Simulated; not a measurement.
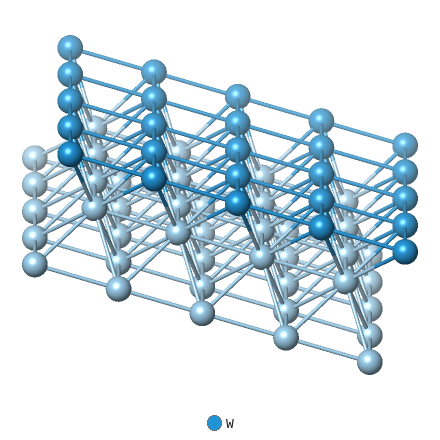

The system is H on a W(100) slab cut from the Fm-3m phase, its upper half relaxed before the scan (12 atoms of substrate and one adsorbate in a 2 × 2 cell); the picture shows it without the atoms that are moved over the map. 
- H is moved over the surface cell; relaxed at each place: the height of the adsorbate's atoms; substrate rigid; the origin of the map has the adsorbate above W9.
- Places are given modulo a cell vector. The map is drawn in real space over the plane of the surface.
- The scan uses a 6 × 6 grid; 10 points were computed and 26 follow by symmetry.
- Places are given in fractions of the 1 × 1 surface cell.
- Energies are in eV, from the lowest grid point.
- Theory: DFT PBE, scalar-relativistic, plane waves, PAW. Settings: cutoff 420 eV, k-mesh 5×5×1, gaussian smearing 0.1 eV, no spin polarisation.

Range: position of H13 along the first surface vector from 0.000 to 0.833; position of H13 along the second surface vector from 0.000 to 0.833.

> Predict the map.

The lowest grid point is at a bridge site between two W atoms, (0/6, 3/6) of the cell vectors; the map holds 2 wells of about this depth. The highest grid point, the top site over a surface W atom, (0/6, 0/6) of the cell vectors, lies 0.67 eV above the lowest. On the interpolated surface the easiest way out of the lowest well to a well of about the same depth near a bridge site between two W atoms, (3/6, 0/6) of the cell vectors passes a barrier of about 0.19 eV. At the lowest point the adsorbate has 2 W at 1.89 Å as nearest neighbours, at the highest 1 W at 1.76 Å. Its relaxed height above the top atom is 1.24 Å at the lowest and 1.76 Å at the highest point.

| second ↓, first → | 0/6 | 1/6 | 2/6 | 3/6 | 4/6 | 5/6 |
| --- | --- | --- | --- | --- | --- | --- |
| 5/6 | 0.61 | 0.57 | 0.36 | 0.06 | 0.36 | 0.57 |
| 4/6 | 0.35 | 0.36 | 0.30 | 0.17 | 0.30 | 0.36 |
| 3/6 | 0.00 | 0.06 | 0.17 | 0.19 | 0.17 | 0.06 |
| 2/6 | 0.35 | 0.36 | 0.30 | 0.17 | 0.30 | 0.36 |
| 1/6 | 0.61 | 0.57 | 0.36 | 0.06 | 0.36 | 0.57 |
| 0/6 | 0.67 | 0.61 | 0.35 | 0.00 | 0.35 | 0.61 |

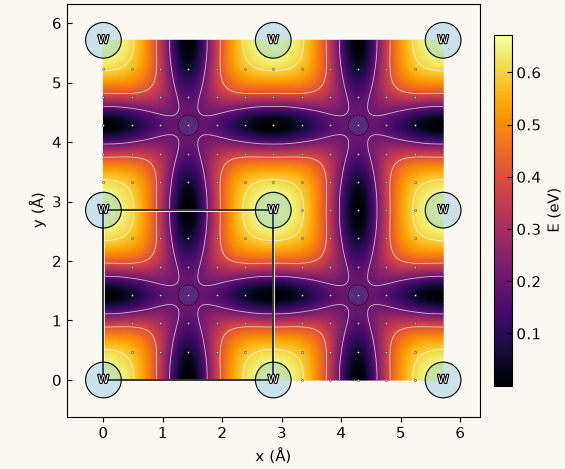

Drawn: a smooth colour map with a few white contour lines, dots at the grid points, labelled circles for the atoms of the top layer and small ones for the second layer, the outline of one cell of the 2 × 2 shown. Between grid points the surface is interpolated.

The whole map (10 points run) took 14 min on 4 threads of Arm Neoverse N1, on a shared host.

PAW datasets: the set soft_1.
